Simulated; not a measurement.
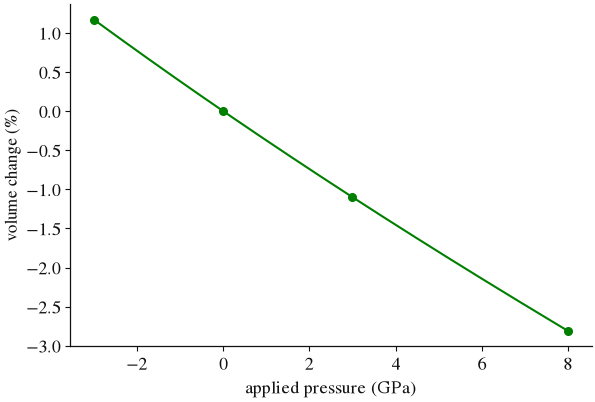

The picture above shows the volume change against applied pressure for W₂N₃, space group Cm (No. 8).

The given structure:
```xyz
10
Lattice="2.5106 -4.3208 0.0004 2.5106 4.3208 0.0004 -1.6898 0.0000 5.0926" Properties=species:S:1:pos:R:3 pbc="T T T"
W     1.6809    2.8651    0.0441
W    -0.0416    0.0000    5.0119
W     1.6809   -2.8651    0.0441
W     1.6697    0.0000    2.6633
N     3.2870    0.0000    3.8212
N     0.8520    1.4440    3.8081
N     0.8520   -1.4440    3.8081
N     2.4760    1.3649    1.2736
N     0.0584    0.0000    1.2844
N     2.4760   -1.3649    1.2736
```

Computed with an electronic-structure code: volume, enthalpy and cell of a crystal along a series of hydrostatic pressures at zero temperature, keeping its symmetry; changes are against the given cell; the k mesh follows the cell and the gap; plane waves with PAW datasets, Γ-centred k mesh; energies extrapolated to zero smearing. Level: PBE, no spin polarisation.

wave cutoff 420 eV; occupations Gaussian; k mesh at zero pressure 8×8×8; smearing width at zero pressure 0.1 eV.

From this curve and the settings, what does the calculation give for the change of a, change of c and enthalpy change at the same points?

The change of a falls from 0.36 % at applied pressure −3 GPa to −0.87 % at 8 GPa. The change of c falls from 0.45 % at applied pressure −3 GPa to −1.10 % at 8 GPa. The enthalpy change rises from −0.2081 eV/atom at applied pressure −3 GPa to 0.5438 eV/atom at 8 GPa.

```tsv
applied pressure (GPa)	change of a (%)	change of c (%)	enthalpy change (eV/atom)
-3	0.36	0.45	-0.2081
0	0.00	0.00	0.0000
3	-0.34	-0.43	0.2057
8	-0.87	-1.10	0.5438
```

Timing: 4 timed runs behind this (inputs of 10 atoms) took 4.8 to 8 min of wall time each, on 2 threads of Arm Neoverse V1 or Arm Neoverse V2. Among them: PBE cell relaxation, 7.6 min. Launch command: `dft run input.yaml --threads 2 --pin off --max-ram 5120MiB --backend cpu --events-out ev --progress --plain --runs-dir out`. The hosts were shared, so the times are rough. The program was a development build.
